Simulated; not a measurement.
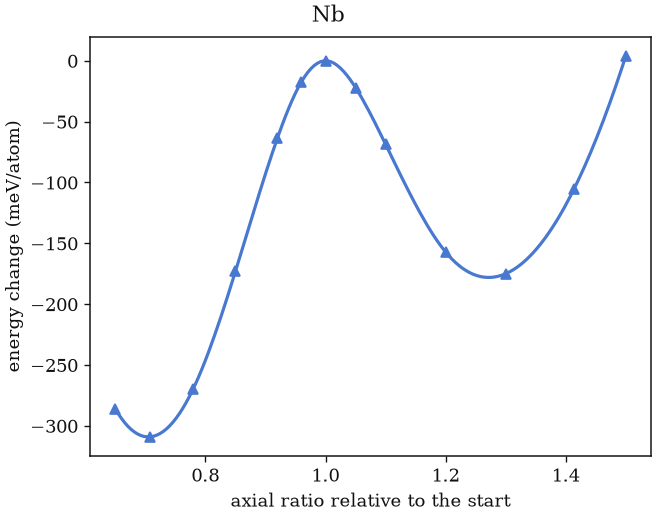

The picture above shows the energy change against relative axial ratio for Nb, space group Fm-3m (No. 225).

Starting cell:
```yaml
crystal:
  lattice:
    - [0.00000, 2.11500, 2.11500]
    - [2.11500, 0.00000, 2.11500]
    - [2.11500, 2.11500, 0.00000]
  atoms:
    - { symbol: Nb, position: [0.00000, 0.00000, 0.00000] }
```

Calculation: deformation of a crystal at fixed volume, lengths along the axis scaled against those across it, fractional coordinates fixed, by plane-wave density functional theory with PAW datasets, free energies less that of the undisturbed cell; scalar-relativistic. Level: PBEsol, no spin polarisation.

| setting | value |
| --- | --- |
| wave cutoff | 420 eV |
| k mesh | 22×22×22 |
| occupations | Gaussian |
| smearing width | 0.15 eV |
| k shift | (0, 0, 0) (mesh steps) |
| start | as given |
| path | tetragonal |
| axis direction | (0, 0, 1) (Cartesian unit vector) |

Q: At which relative axial ratio is the energy change least?

A: The lowest computed point is at relative axial ratio 0.707 (−309 meV/atom); there is a further local minimum at 1.300 (−175 meV/atom); the curve passes over a maximum at 1.000 (0 meV/atom).

Keep in mind: reference crystal is not relaxed.

Cost: 12 of the runs behind this (PBEsol single point) took 4.2 to 14 s of wall time each (median 10 s), on one thread of Arm Neoverse V1. Launch command: `dft run input.yaml --threads 1 --pin off --max-ram 2560MiB --backend cpu --events-out ev --progress --plain --runs-dir out`. The hosts were shared, so the times are rough. The program was a development build.
